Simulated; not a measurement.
Input file:

```
crystal:
  lattice:
    - [2.9016586661, 0.0, 0.0]
    - [-1.4508293331, 2.512910118, 0.0]
    - [0.0, 0.0, 5.8915240713]
  atoms:
    - { symbol: Ta, position: [0.0, 0.0, 0.0] }
    - { symbol: Ta, position: [0.0, 0.0, 0.5] }
    - { symbol: "N", position: [0.3333333333, 0.6666666667, 0.25] }
    - { symbol: "N", position: [0.6666666667, 0.3333333333, 0.75] }
basis:
  ecutwfc: 500
kpoints:
  mp_grid: { grid: [24, 24, 10] }
hamiltonian:
  xc: r2scan
scf:
  occupations: { method: gaussian, width: 0.15 }
output:
  forces: true
  stress: true
  eigenvalues: true
  write_density: true
  write_potential: true
  elf: true
  volumetric_format: npy
```

Launched as:

```sh
dft run input.yaml --threads 1 --pin off --max-ram 2560MiB --backend cpu --events-out ev --progress --plain --runs-dir out
```

Below, planes, directions and counts refer to the conventional cell (a = 2.90 Å, b = 2.90 Å, c = 5.89 Å, α = 90.00°, β = 90.00°, γ = 120.00°).

Space group P6₃/mmc.

The calculation used DFT r2SCAN, scalar-relativistic, plane waves, PAW.

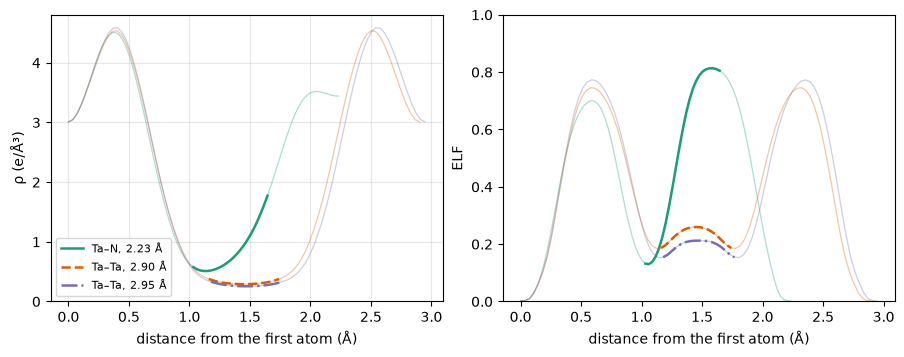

TaN. Valence electron density and electron localisation function along straight lines between neighbouring atoms. Thin, pale parts lie inside the atomic spheres.

The density is the valence pseudo-density of a PAW calculation; it isn't the true density close to the nuclei.

Question: What can be read from the curves?

Answer: Ta–N (2.23 Å): the density is about 0.51 e/Å³ at the midpoint; the ELF peaks at about 0.80 in the valence shell of N, 0.6 Å from its nucleus, and is about 0.15 at the midpoint: no localised pair shows between them.
Ta–Ta (2.90 Å): ρ at the midpoint is about 0.29 e/Å³; the ELF is about 0.25 at the midpoint; no localised pair shows between them.
Ta–Ta (2.95 Å): ρ is about 0.25 e/Å³ halfway; the ELF is about 0.20 at the midpoint (no shared electron pair shows on this line).

The r2SCAN single point behind this (4 atoms in its input) took 58 s of wall time on one thread of Intel Xeon Platinum 8259CL (Skylake/Cascade Lake), with a peak memory of 0.73 GiB. The host was shared, and the program was a development build.
